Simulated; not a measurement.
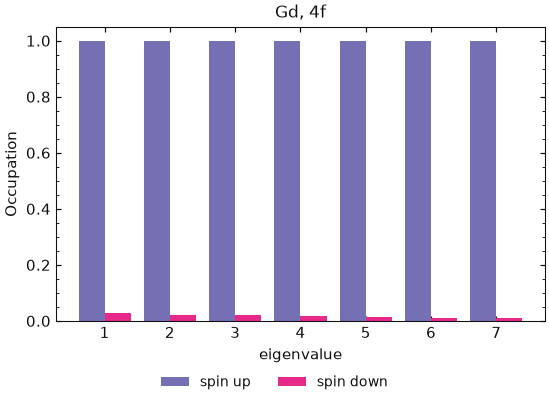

Eigenvalues of the local occupation matrix of the f shell (Löwdin-orthogonalised atomic projectors).

This input was run:

```
crystal:
  lattice:
    - [3.65676632, 0.0, 0.0]
    - [0.0, 3.65676632, 0.0]
    - [0.0, 0.0, 7.08054573]
  atoms:
    - { symbol: Gd, position: [0.0, 0.0, 0.75], spin: 6.98 }
    - { symbol: Gd, position: [0.0, 0.0, 0.25], spin: 6.98 }
    - { symbol: Co, position: [0.5, 0.5, 0.0], spin: 1.3 }
    - { symbol: Co, position: [0.5, 0.5, 0.5], spin: 1.3 }
    - { symbol: C, position: [0.5, 0.0, 0.5] }
    - { symbol: C, position: [0.0, 0.5, 0.0] }
basis:
  ecutwfc: 420
kpoints:
  mp_grid: { grid: [6, 6, 4] }
hamiltonian:
  xc: pbesol
scf:
  occupations: { method: gaussian, width: 0.1 }
  lower_state_search: "off"
output:
  forces: true
  stress: true
  eigenvalues: true
  populations: true
  hubbard: { sites: [{ species: Gd, l: f }] }
magnetization:
  spin_polarized: true
```

Launched with:
```bash
dft run input.yaml --threads 8 --pin off --max-ram 14336MiB --backend cpu --events-out ev --progress --plain --runs-dir out
```

What configuration do these occupations show?

Counting eigenvalues over 0.6 as filled, Gd has 7 filled f states (f⁷), 7 up and 0 down; the eigenvalues sum to 7.1.

The run may have settled in a state above the lowest, so this need not be the ground state. The k mesh is coarse for this system. The cell is at −8 GPa in this functional. Spin-orbit coupling is left out, which matters for Gd. Open shells can settle in several states, and this one need not be the lowest.

The PBEsol single point behind this (6 atoms in its input) took 29 s of wall time on 8 threads of Arm Neoverse V2, with a peak memory of 1.3 GiB. The host was shared, and the program was a development build.
